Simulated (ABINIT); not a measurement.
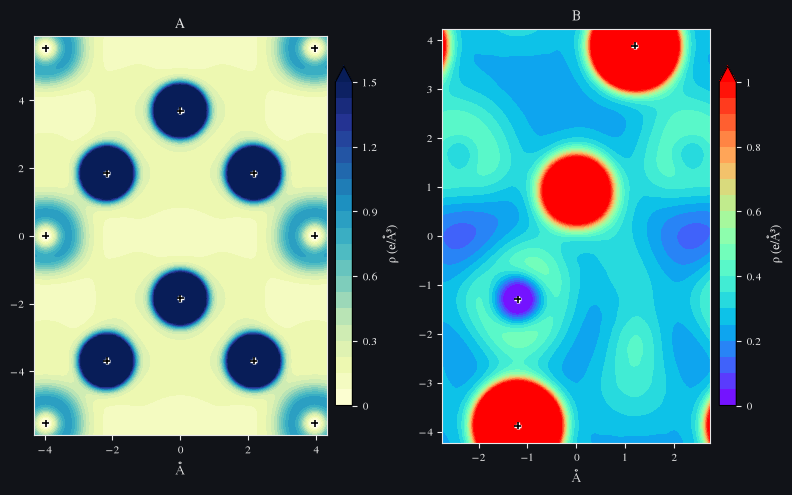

The valence electron density of 2 systems, each on a plane through atoms (crosses mark nuclei in the plane).

Level of theory: ABINIT 10.8.3, Kohn-Sham DFT of a periodic cell, r2SCAN, JTH PAW PBE v2.0.

System 1: Ti3Se, the (110) plane of the conventional cell. Space group P-6m2; a cell that goes back to a database of computed crystals (as listed there, or changed since), not necessarily the ambient phase.

```yaml
crystal:
  lattice:
    - [3.19745, 0.00000, 0.00000]
    - [-1.59872, 2.76907, 0.00000]
    - [0.00000, 0.00000, 7.94275]
  atoms:
    - { symbol: Se, position: [0.00000, 0.00000, 0.00000] }
    - { symbol: Ti, position: [0.66667, 0.33333, 0.50000] }
    - { symbol: Ti, position: [0.33333, 0.66667, 0.77290] }
    - { symbol: Ti, position: [0.33333, 0.66667, 0.22710] }
```

System 2: TaSi2, the (011) plane of the conventional cell. Space group P6₂22; not relaxed (largest force 0.8 eV/Å).

```cif
data_structure
_symmetry_space_group_name_H-M 'P 1'
_symmetry_Int_Tables_number 1
_cell_length_a 4.7800
_cell_length_b 4.7800
_cell_length_c 6.5640
_cell_angle_alpha 90.000
_cell_angle_beta 90.000
_cell_angle_gamma 120.000
_cell_volume 129.88
loop_
_atom_site_label
_atom_site_type_symbol
_atom_site_fract_x
_atom_site_fract_y
_atom_site_fract_z
_atom_site_occupancy
Ta1 Ta 0.00000 0.50000 0.16667 1
Ta2 Ta 0.50000 0.50000 0.83333 1
Ta3 Ta 0.50000 0.00000 0.50000 1
Si1 Si 0.33330 0.16665 0.16667 1
Si2 Si 0.16665 0.83335 0.83333 1
Si3 Si 0.83335 0.66670 0.50000 1
Si4 Si 0.66670 0.83335 0.16667 1
Si5 Si 0.83335 0.16665 0.83333 1
Si6 Si 0.16665 0.33330 0.50000 1
```

Match each panel to its system.

Panel A is system 1, Ti3Se: the plane holds Se and Ti. Ti–Se (2.58 Å): ρ is about 0.36 e/Å³ halfway. Panel B is system 2, TaSi2: the plane holds Ta and Si. Ta–Si (2.59 Å): the density is about 0.4 e/Å³ at the midpoint.

Run times: of two timed runs behind this (r2SCAN band structure; inputs of 4 to 9 atoms), the shorter took 11 min of wall time and the longer 19 min, on 1 to 4 threads or MPI ranks of Arm Neoverse V2. Launch command of the longer: `mpirun --bind-to none -np 4 abinit run.abi > log 2>&1`. The hosts were shared with other jobs, which can slow a run.
